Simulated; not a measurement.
System: Zn on Al in AlN.

Structure:
```yaml
crystal:
  lattice:
    - [3.11380, 0.00000, 0.00000]
    - [-1.55690, 2.69660, 0.00000]
    - [0.00000, 0.00000, 4.98360]
  atoms:
    - { symbol: Al, position: [0.66667, 0.33333, 0.49900] }
    - { symbol: Al, position: [0.33333, 0.66667, 0.99900] }
    - { symbol: N, position: [0.66667, 0.33333, 0.88100] }
    - { symbol: N, position: [0.33333, 0.66667, 0.38100] }
```

Calculation: plane-wave DFT with PAW datasets, no spin-orbit coupling: charge states of a defect in a supercell, each relaxed, energies with the Fermi level at the host's valence band top, point-charge and alignment terms added, levels over that top; states with a carrier in a band of the host get no energy and no level, and a charge is named only where none of them lies lower; host gap over the whole zone. Level: PBEsol.

```json
{"setting": "host atoms in supercell", "value": "36"}
{"setting": "wave cutoff", "value": "420 eV"}
{"setting": "k mesh", "value": "2×2×2"}
{"setting": "k shift", "value": "(0.5, 0.5, 0.5) (mesh steps)"}
{"setting": "xc grid", "value": "2"}
{"setting": "gaussian smearing", "value": "0.02 eV"}
{"setting": "start displacement", "value": "0 Å"}
{"setting": "electrons started on", "value": "no chosen atoms"}
{"setting": "host gap", "value": "4.095 eV"}
```

What does the calculation give for the formation energy of each charge state against the Fermi level?

The stable charge changes at 0.49 eV (0/−1) above the valence band top. Of the charges run, the lowest is 0 at the valence band top, −1 at mid-gap and −1 at the conduction band bottom, 4.09 eV higher. With the Fermi level at mid-gap the formation energy is 3.0 eV against the elements' standard states.

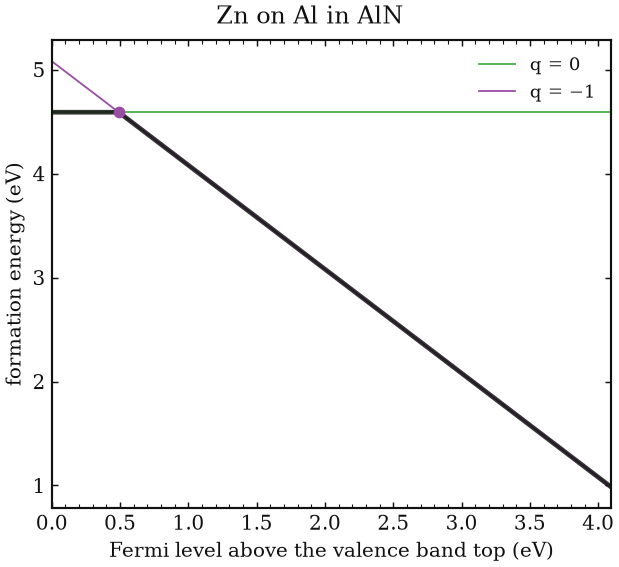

The thick line follows the lowest charge state; the axis spans the host's computed gap.

Limits of the calculation: no random start, atoms held to the supercell's symmetry; small supercell.

Wall time of the runs with 36 atoms in the input: PBEsol single point, 1.1 s; PBEsol relaxation (2 runs), 8.1 to 21 s each. They ran on 8 threads of Arm Neoverse V2. Launch command: `dft run input.yaml --threads 8 --pin off --max-ram 16384MiB --backend cpu --events-out ev --progress --plain --runs-dir out`. Each time covers all that its run computed. The machines were shared, so the times are rough. The program was a development build.
